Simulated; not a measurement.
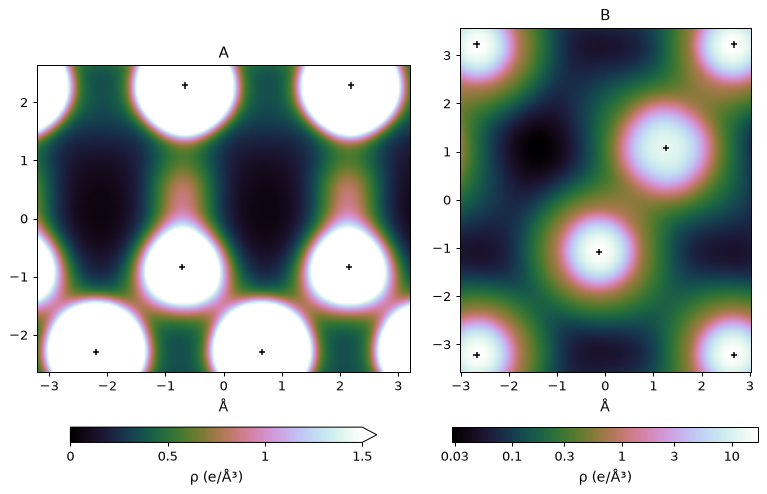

The valence pseudo-density of 2 systems, each on a plane through atoms (crosses mark nuclei in the plane).

Level of theory: DFT PBEsol, scalar-relativistic, plane waves, PAW.

System 1: WN$_{2}$, the (11̄0) plane of the conventional cell. Space group Pm; a structure from a database of computed crystals, not necessarily the ambient phase; changed on purpose from its base cell (mode 4 frozen in at -0.042 Å, normal strain along x -0.0467); not relaxed (largest force 1.6 eV/Å); computed pressure about 20 GPa in this cell.

```
W N
1.0
     2.76067    0.00000    0.00000
     0.00000    0.00000   -3.88918
    -1.38034    2.50793    0.00000
W N
1 2
Direct
  0.66888 0.50000 0.33333
  0.98550 0.18123 0.00000
  0.98550 0.81877 0.00000
```

System 2: Te$_{2}$Pt, the (110) plane of the conventional cell. Space group P-3m1; not relaxed (largest force 1.6 eV/Å); computed pressure about 23 GPa in this cell.

### Match each panel to its system.

Panel A is system 1, WN$_{2}$: the plane holds W and N. W–N (2.00 Å): ρ is about 0.97 e/Å³ halfway. Panel B is system 2, Te$_{2}$Pt: the plane holds Te and Pt. Te–Pt (2.56 Å): the density is about 0.6 e/Å³ at the midpoint.

Of two timed runs behind this (PBEsol single point; inputs of 3 atoms), the shorter needed 13 s of wall time and the longer 24 s, on one thread of AMD EPYC 7R43 (Zen 3) or Arm Neoverse V2. Launch command: `dft run input.yaml --threads 1 --pin off --max-ram 2048MiB --backend cpu --events-out ev --progress --plain --runs-dir out`. The hosts were shared, and the program was a development build.
